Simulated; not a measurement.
Geometry relaxation of Al3As3H (part 3 of 3)

The same run, continued: Al3As3H (slab, 7 atoms in the cell); DFT PBEsol, scalar-relativistic, plane waves, PAW, spin-polarised; cutoff 420 eV, 9×9×1 k-mesh, Gaussian smearing of 0.05 eV, collinear spins. The structure derives from an entry of the Crystallography Open Database. The input holds or restrains some coordinates. It belongs to a series of runs on one base structure; here: H put at a top Al site.

Geometry of the input (Å; fractional positions):
```
4.0125  0.0000  0.0000
-2.0063  3.4750  0.0000
0.0000  0.0000  26.3715
As 0.0000  0.0000  0.3223
Al 0.3333  0.6667  0.3534
As 0.3333  0.6667  0.4466
Al 0.6667  0.3333  0.4744
As 0.6667  0.3333  0.5722
Al 0.0000  0.0000  0.5977
H  0.0000  0.0000  0.6553
```

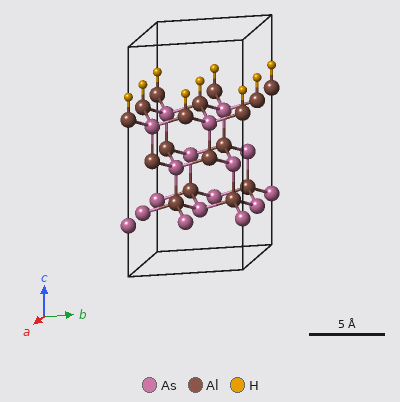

*The geometry at step 2 of the log (ball-and-stick view of the 2 × 2 repeat of the cell, with the vacuum cut short, seen slightly off an axis).*

## The program's output, continued
```
relax step   4: F+E_penalty+E_count = -16029.02181987 eV  Δ(F+E_penalty+E_count) = -8.980e-4 eV  max|allowed force component| = 3.591e-2 eV/Å  Δτ_max = 0.0213 Å  (11 SCF iters, accepted)
SCF iter   1: F=—  HF=-16029.021881 eV  |F-HF|=—  |Δ(HF+E_count)|=         —  Δρ=7.43e-5 (↑5.25e-5 ↓7.43e-5)  dr2=6.72e-5  dr2_m=6.27e-6  M=0.922 μB ∫|m|=0.946 μB  β_m=1.20  ethr=7.09e-7  p=-0.091 e·Å  D=-4.47e-2 V/Å  ΔV_dip=1.18 eV  dr2_dipole=3.08e-6  V_vac-E_F(+/−)=6.55/5.37 eV  ⟨swp⟩=2.0  Hψ=1637  notcnv=0  defer=51
efield: sawtooth ramp at fractional position 0.9688 (handed on by an earlier solve), width 0.0400; the density the first Hamiltonian is built on has a dipole p = -0.091 e·Å; the dipole correction subtracts the counter field D = -4.47e-2 V/Å, which shifts the + side's vacuum level by +1.18 eV against the − side's; the planar-averaged density in the ramp window peaks in size at 8.4e-7 e/Å³
preconditioner: auto → LDOS  [metal: Δε(μ)=0.011 eV  Ē_g=8.311 eV  σ=0.050 eV  W_gap=0.13  n_scr=58 (ndim 8)  ℏωp=9.7 eV  f_vac=0.567  D(μ)=5.34/eV (n_scr^D=12)]
spin=Collinear: LDOS preconditioning applied to the charge; magnetization (m = ρ↑ − ρ↓) channel mixes plain (no charge-response kernel on spin).
SCF iter   2: F=—  HF=-16029.021895 eV  |F-HF|=—  |Δ(HF+E_count)|=   1.44e-5  Δρ=3.28e-5 (↑3.03e-5 ↓3.28e-5)  dr2=2.56e-5  dr2_m=5.75e-8  M=0.922 μB ∫|m|=0.946 μB  β_m=0.37  ethr=1.22e-7  p=-0.091 e·Å  D=-4.46e-2 V/Å  ΔV_dip=1.18 eV  dr2_dipole=7.04e-8  V_vac-E_F(+/−)=6.55/5.37 eV  ⟨swp⟩=2.0  Hψ=1172  notcnv=0  defer=51
density mixer auto → msr1: a metal under ldos (density of states about μ 0.70 of a free-electron gas's, 58 screened modes)
SCF iter   3: F=—  HF=-16029.021889 eV  |F-HF|=—  |Δ(HF+E_count)|=   5.79e-6  Δρ=2.53e-5 (↑2.53e-5 ↓2.16e-5)  dr2=6.86e-6  dr2_m=1.16e-6  M=0.922 μB ∫|m|=0.946 μB  β_m=0.68  ethr=4.65e-8  p=-0.090 e·Å  D=-4.45e-2 V/Å  ΔV_dip=1.17 eV  dr2_dipole=5.58e-7  V_vac-E_F(+/−)=6.54/5.37 eV  ⟨swp⟩=2.0  Hψ=929  notcnv=0  defer=51
SCF iter   4: F=—  HF=-16029.021892 eV  |F-HF|=—  |Δ(HF+E_count)|=   2.28e-6  Δρ=3.97e-6 (↑3.97e-6 ↓3.50e-6)  dr2=1.54e-6  dr2_m=8.34e-9  M=0.922 μB ∫|m|=0.946 μB  β_m=0.84  ethr=1.25e-8  p=-0.090 e·Å  D=-4.45e-2 V/Å  ΔV_dip=1.17 eV  dr2_dipole=3.17e-7  V_vac-E_F(+/−)=6.54/5.37 eV  ⟨swp⟩=2.0  Hψ=969  notcnv=0  defer=51
SCF iter   5: F=—  HF=-16029.021892 eV  |F-HF|=—  |Δ(HF+E_count)|=   6.36e-8  Δρ=2.39e-6 (↑2.39e-6 ↓1.69e-6)  dr2=1.89e-7  dr2_m=3.03e-9  M=0.922 μB ∫|m|=0.946 μB  β_m=0.74  ethr=2.81e-9  p=-0.091 e·Å  D=-4.45e-2 V/Å  ΔV_dip=1.17 eV  dr2_dipole=3.29e-8  V_vac-E_F(+/−)=6.54/5.37 eV  ⟨swp⟩=2.0  Hψ=880  notcnv=0  defer=51
iter 6 did not close the SCF: its close was put off for a magnetic moment that had not settled (scf_convergence_deferred on its scf_iter line)
SCF iter   6: F=-16029.021892 eV  HF=-16029.021892 eV  |F-HF|=7.51e-9  |Δ(HF+E_count)|=   2.22e-8  Δρ=1.10e-6 (↑1.10e-6 ↓7.09e-7)  dr2=2.49e-8  dr2_m=1.38e-9  M=0.921 μB ∫|m|=0.946 μB  β_m=0.72  ethr=1.82e-10  p=-0.091 e·Å  D=-4.46e-2 V/Å  ΔV_dip=1.17 eV  dr2_dipole=5.64e-10  V_vac-E_F(+/−)=6.54/5.37 eV  ⟨swp⟩=14.4  Hψ=5813  notcnv=0
iter 7 did not close the SCF: its close was put off for a magnetic moment that had not settled (scf_convergence_deferred on its scf_iter line)
SCF iter   7: F=-16029.021892 eV  HF=-16029.021892 eV  |F-HF|=1.53e-8  |Δ(HF+E_count)|=   1.80e-8  Δρ=6.31e-7 (↑6.31e-7 ↓4.88e-7)  dr2=2.29e-8  dr2_m=5.00e-10  M=0.921 μB ∫|m|=0.946 μB  β_m=0.82  ethr=4.53e-11  p=-0.091 e·Å  D=-4.45e-2 V/Å  ΔV_dip=1.17 eV  dr2_dipole=5.63e-9  V_vac-E_F(+/−)=6.54/5.37 eV  ⟨swp⟩=6.7  Hψ=4625  notcnv=0
SCF iter   8: F=-16029.021892 eV  HF=-16029.021892 eV  |F-HF|=1.48e-9  |Δ(HF+E_count)|=   5.17e-9  Δρ=3.31e-7 (↑3.31e-7 ↓2.78e-7)  dr2=6.72e-9  dr2_m=8.12e-11  M=0.921 μB ∫|m|=0.946 μB  ethr=4.17e-11  p=-0.091 e·Å  D=-4.45e-2 V/Å  ΔV_dip=1.17 eV  dr2_dipole=1.30e-9  V_vac-E_F(+/−)=6.54/5.37 eV  ⟨swp⟩=6.5  Hψ=4338  notcnv=0
SCF 5 converged in 8 iterations: F = -16029.021892 eV  dr2 = 6.72e-9
relax step   5: F+E_penalty+E_count = -16029.02189167 eV  Δ(F+E_penalty+E_count) = -7.180e-5 eV  max|allowed force component| = 5.165e-3 eV/Å  Δτ_max = 0.0029 Å  (8 SCF iters, accepted)
WARN: The output density's exchange-correlation potential varies sharply where the density is thin. Do not read a vacuum level from v_tot or v_xc, or from such a field of the output density. On a cell that repeats whose density bears no net charge and no dipole along the vacuum's axis use v_es (v_loc + v_h of the components); under efield.dipole_correction with no amplitude use v_es + v_field, which holds any external_charges[].barrier, or the levels of the report's work_function block, which leave it out; under a non-zero efield.amplitude the vacuum is tilted and has no level; on a cell that repeats and bears such a dipole with no correction it is tilted too, and efield.dipole_correction with no amplitude gives each side of its ramp a level where efield: is served; in a cell that repeats whose density bears a net charge (total_charge, or a fill off its count) it is curved and has none; of a slab under crystal.periodic whose density bears no net charge use v_es, which has a level on each side, short of where the two are joined; of another it falls or rises all the way out and has none; of a slab beside external_charges read slab_vacuum_level instead, which it has where they leave it neutral. The grid or the basis barely resolves most such structure, and the values can differ between equally converged runs; as a rule a tighter scf.convergence.dr2_threshold does not remove it. Where the density itself ripples (under the LDA too) a higher basis.ecutwfc lessens it. The files hold the spikes' plane waves up to the density's cutoff. Files: v_tot_of_output_density and the like, and their columns of v_z.tsv (output.write_potential); v_xc_of_output_density and the like, and their columns of v_comp_z.tsv (output.write_potential_components). Measured: with its Gaussian average of σ = 0.25 Å subtracted twice, the exchange-correlation potential is over 0.1 eV at 388 of the grid points where the equally averaged density (valence and model cores) is under 1e-3 e/Å³, and 0.286 eV at the most among them, at an averaged density of 3.9e-8 e/Å³. The input density's (outcome.potential() and, of a run that writes arrays, v_tot and v_xc) is over 0.1 eV, so measured, at 352 points of its own thin density, 0.271 eV at the most. See output.write_potential in the manual, Limitations
SCF converged after 8 iterations
Magnetization: 0.9215 μB (27.9607 up, 27.0393 down)
Absolute magnetization: 0.9402 μB (∫|ρ↑−ρ↓|, with the PAW one-centre terms)
Spin contamination: 0.0043 ħ² per cell (⟨S²⟩ above its minimum at these occupations)
Per-site moments (μB) at R_I (Å): [(0.2477643633318302, 1.0135835975861185), (0.01774926308689429, 1.0135835967273144), (0.08734439579371787, 1.0135835967273144), (0.011216795610453483, 0.9998065214817319), (0.041979490076053165, 0.9998065214817319), (0.0009311758221267428, 0.6572820353242976), (0.01222840245102671, 0.6572820353242976)]
Free energy (F): -16029.021892 eV
Harris-Foulkes:  -16029.021892 eV  (|F-HF|=1.48e-9)
Internal energy: -16029.015219 eV  (E = F + TS)
E sigma→0 (E₀):  -16029.018555 eV
Entropy (-TS):   -0.006672 eV (-0.953 meV/atom)
Fermi energy:    -1.460389 eV
Dipole field:    D = -0.044512 V/Å  (p = -0.090453 e·Å, saw-weighted, corrected)
Work function:   Φ+ = 6.5434 eV   Φ− = 5.3695 eV
Levels:          The Fermi level and band energies are counted from a zero that moves with the ramp; work functions are not
--- Per-component energies (eV) ---
  E_band       = -1219.876504
  E_kinetic    = 389.904356
  E_local      = -40807.653464  (includes V_loc(G=0)·N_el)
  E_nonlocal   = -1971.595517
  E_hartree    = 20412.160005
  E_xc         = -360.309433
  E_vxc        = -333.085397  (∫ρ·V_xc dr)
  E_paw        = -6744.575419  (= ΣΔE_a)
  E_vpaw       = 680.374809  (= ΣTr[D̂ρ^β])
  E_aug_tail   = -0.001116  (compensation charges beyond the density's cutoff)
  E_efield     = 0.002013  (sawtooth field / dipole correction)
  E_vefield    = -2.136931  (∫n·V_field dr)
  E_ewald      = 13050.096651
  E_core_change = 2.956703  (= ΣΔE_core)
  E_smearing   = -0.006672  (= −TS)
  E_closure    = -0.000000  (closes the sum)
  Σ components = -16029.021892   (vs F -16029.021892, Δ=0.00e0)
--- Forces (eV/Å), atoms counted from 1 ---
  atom   1  As     0.00000000    -0.00000000     0.33499093
  atom   2  Al     0.00000000     0.00000000    -0.44387074
  atom   3  As     0.00000000    -0.00000000     0.10789625
  atom   4  Al     0.00000000     0.00000000    -0.00208674
  atom   5  As     0.00000000    -0.00000000     0.00516483
  atom   6  Al     0.00000000     0.00000000    -0.00178149
  atom   7  H     -0.00000000    -0.00000000    -0.00031067
  max |Σ_I F_I| component: 2.36e-6 eV/Å
--- Band table (eV; the first three rows and the last of 24) ---
  k-point 0 ↑: bands = ["-36.0832", "-36.0657", "-36.0657", "-36.0363", "-36.0363", "-35.9752", "-35.9459", "-35.9459", "-35.8581", "-35.8581", "-35.6450", "-35.6359", "-35.6359", "-35.6224", "-35.6224", "-13.1380", "-12.4227", "-12.0042", "-6.4416", "-5.0153", "-3.1142", "-2.1575", "-2.1575", "-1.6413", "-1.6387", "-1.6387", "-1.3665", "-1.3665", "0.8514", "1.1013", "1.5088", "3.1481", "3.1481", "3.3989", "3.4195"]
  k-point 1 ↑: bands = ["-36.0831", "-36.0657", "-36.0657", "-36.0363", "-36.0361", "-35.9751", "-35.9460", "-35.9459", "-35.8581", "-35.8579", "-35.6449", "-35.6359", "-35.6359", "-35.6224", "-35.6223", "-13.0354", "-12.3272", "-11.9230", "-6.3696", "-5.0099", "-3.3681", "-2.8228", "-2.4372", "-2.3750", "-2.0327", "-1.8029", "-1.6118", "-1.4904", "1.5304", "1.7851", "2.1709", "2.8132", "3.2095", "3.3707", "3.4511"]
  k-point 2 ↑: bands = ["-36.0829", "-36.0659", "-36.0657", "-36.0363", "-36.0357", "-35.9749", "-35.9461", "-35.9460", "-35.8581", "-35.8575", "-35.6447", "-35.6361", "-35.6358", "-35.6224", "-35.6219", "-12.7443", "-12.0612", "-11.7061", "-6.2367", "-5.1990", "-4.4154", "-3.8989", "-3.2410", "-2.8023", "-2.5104", "-2.1700", "-1.7918", "-1.7675", "1.4425", "1.8252", "2.1516", "2.8701", "3.8384", "3.8548", "3.8959"]
  k-point 11 ↓: bands = ["-36.0524", "-36.0422", "-36.0420", "-36.0258", "-36.0257", "-35.8850", "-35.8741", "-35.8740", "-35.8365", "-35.8363", "-35.6318", "-35.6259", "-35.6257", "-35.6144", "-35.6143", "-11.5265", "-11.1432", "-10.7996", "-6.4497", "-6.1965", "-6.1764", "-4.7609", "-4.3671", "-4.3539", "-3.0886", "-3.0505", "-2.8765", "-1.4599", "1.9688", "2.2112", "2.3514", "3.7628", "4.1823", "5.1965", "5.2224"]
--- Relaxed structure (5 steps of the walk, 5 accepted, 0 SCFs on fresh bases) ---
  F+E_penalty+E_count = -16029.02189167 eV   max|allowed force component| = 5.165e-3 eV/Å
  atoms:
    - { symbol: As, position: [0.0, 0.0, 0.32231744479999996] }
    - { symbol: Al, position: [0.3333333333333333, 0.6666666666666666, 0.3533758573] }
    - { symbol: As, position: [0.3333333333333333, 0.6666666666666666, 0.44655109439999996] }
    - { symbol: Al, position: [0.6666666666666666, 0.3333333333333333, 0.47837190459352297] }
    - { symbol: As, position: [0.6666666666666666, 0.3333333333333333, 0.5702806627797988] }
    - { symbol: Al, position: [7.548136344594017e-33, 1.7144174894037693e-32, 0.6044888567844436] }
    - { symbol: H, position: [7.252547122283021e-33, 1.6552996449415703e-32, 0.6649105227236449] }
--- Löwdin populations: 7 sites ---
  site symbol       q [e]    m [muB]
     0     As     15.2049     0.6180
     1     Al      2.6557    -0.0101
     2     As     15.2908     0.1745
     3     Al      2.6148     0.0128
     4     As     15.3200     0.0858
     5     Al      2.5782     0.0113
     6      H      1.1253     0.0190
  spilling = 0.003824 (of n_electrons = 55.000000)
```

## File populations.tsv
```
# site	symbol	l	j	q_up	q_dn
# orbitals = lowdin
# n_electrons = 55.000000
# spilling = 0.003824
0	As	0_4S	-	0.794786	0.778402
0	As	1_4P	-	2.117960	1.516233
0	As	2_3D	-	4.998692	4.998807
1	Al	0_3S	-	0.442747	0.452031
1	Al	1_3P	-	0.880030	0.880894
2	As	0_4S	-	0.744167	0.740981
2	As	1_4P	-	1.990247	1.818892
2	As	2_3D	-	4.998227	4.998249
3	Al	0_3S	-	0.444143	0.445568
3	Al	1_3P	-	0.869649	0.855393
4	As	0_4S	-	0.739234	0.738539
4	As	1_4P	-	1.965376	1.880300
4	As	2_3D	-	4.998281	4.998285
5	Al	0_3S	-	0.447077	0.448092
5	Al	1_3P	-	0.847710	0.835350
6	H	0_1S	-	0.572145	0.553179
```

## Trajectory as extended XYZ (Å, eV, eV/Å), 5 frames, from step=1 to step=5
```
7
Lattice="4.0125 0.0000 0.0000 -2.0063 3.4750 0.0000 0.0000 0.0000 26.3715" Properties=species:S:1:pos:R:3:forces:R:3 step=1 energy=-16028.81453
As    0.0000    0.0000    8.5000    0.0000   0.0000   0.3702
Al    0.0000    2.3166    9.3191    0.0000   0.0000  -0.6461
As    0.0000    2.3166   11.7762    0.0000   0.0000  -0.0241
Al    2.0063    1.1583   12.5113    0.0000   0.0000   0.9814
As    2.0063    1.1583   15.0891    0.0000   0.0000  -1.3838
Al    0.0000    0.0000   15.7615    0.0000   0.0000  -0.5037
H     0.0000    0.0000   17.2815    0.0000   0.0000   1.2061
7
Lattice="4.0125 0.0000 0.0000 -2.0063 3.4750 0.0000 0.0000 0.0000 26.3715" Properties=species:S:1:pos:R:3:forces:R:3 step=2 energy=-16029.00416
As    0.0000    0.0000    8.5000    0.0000   0.0000   0.3322
Al    0.0000    2.3166    9.3191    0.0000   0.0000  -0.4630
As    0.0000    2.3166   11.7762    0.0000   0.0000  -0.0621
Al    2.0063    1.1583   12.5785    0.0000   0.0000   0.0233
As    2.0063    1.1583   14.9877    0.0000   0.0000  -0.1345
Al    0.0000    0.0000   15.8187    0.0000   0.0000   0.0609
H     0.0000    0.0000   17.3955    0.0000   0.0000   0.2442
7
Lattice="4.0125 0.0000 0.0000 -2.0063 3.4750 0.0000 0.0000 0.0000 26.3715" Properties=species:S:1:pos:R:3:forces:R:3 step=3 energy=-16029.02092
As    0.0000    0.0000    8.5000    0.0000   0.0000   0.3357
Al    0.0000    2.3166    9.3191    0.0000   0.0000  -0.4284
As    0.0000    2.3166   11.7762    0.0000   0.0000   0.1728
Al    2.0063    1.1583   12.6349    0.0000   0.0000  -0.1191
As    2.0063    1.1583   15.0521    0.0000   0.0000   0.0183
Al    0.0000    0.0000   15.9480    0.0000   0.0000   0.0215
H     0.0000    0.0000   17.5416    0.0000   0.0000  -0.0008
7
Lattice="4.0125 0.0000 0.0000 -2.0063 3.4750 0.0000 0.0000 0.0000 26.3715" Properties=species:S:1:pos:R:3:forces:R:3 step=4 energy=-16029.02182
As    0.0000    0.0000    8.5000    0.0000   0.0000   0.3346
Al    0.0000    2.3166    9.3191    0.0000   0.0000  -0.4459
As    0.0000    2.3166   11.7762    0.0000   0.0000   0.1059
Al    2.0063    1.1583   12.6136    0.0000   0.0000   0.0359
As    2.0063    1.1583   15.0421    0.0000   0.0000  -0.0330
Al    0.0000    0.0000   15.9429    0.0000   0.0000   0.0064
H     0.0000    0.0000   17.5367    0.0000   0.0000  -0.0038
7
Lattice="4.0125 0.0000 0.0000 -2.0063 3.4750 0.0000 0.0000 0.0000 26.3715" Properties=species:S:1:pos:R:3:forces:R:3 step=5 energy=-16029.02189
As    0.0000    0.0000    8.5000    0.0000   0.0000   0.3350
Al    0.0000    2.3166    9.3191    0.0000   0.0000  -0.4439
As    0.0000    2.3166   11.7762    0.0000   0.0000   0.1079
Al    2.0063    1.1583   12.6154    0.0000   0.0000  -0.0021
As    2.0063    1.1583   15.0392    0.0000   0.0000   0.0052
Al    0.0000    0.0000   15.9413    0.0000   0.0000  -0.0018
H     0.0000    0.0000   17.5347    0.0000   0.0000  -0.0003
```

## Summary

| quantity | value |
| --- | --- |
| outcome | converged under the restraints of the input |
| electrons treated | 55 |
| free energy | −16029.0219 eV |
| work function, top face | 6.54 eV |
| work function, bottom face | 5.37 eV |
| Fermi energy | −1.460 eV |
| gap on the k-point mesh | none (metallic) |
| net moment of the cell | 0.92 μB |
| integrated absolute moment | 0.94 μB |
| final volume | 367.71 Å³ |
| work function (upper face) | 6.54 eV |
| largest force (length of the vector) at the end, held atoms and coordinates included | 0.444 eV/Å |
| hardware | 2 threads of Intel Xeon @ 2.50GHz (Skylake/Cascade Lake), 32 GiB of memory available, shared host |
| wall time | 1.8 min (CPU time 3.6 min) |
| peak memory | 0.77 GiB |

## Remarks

The program warns: the exchange-correlation potential is rough where the density is thin.
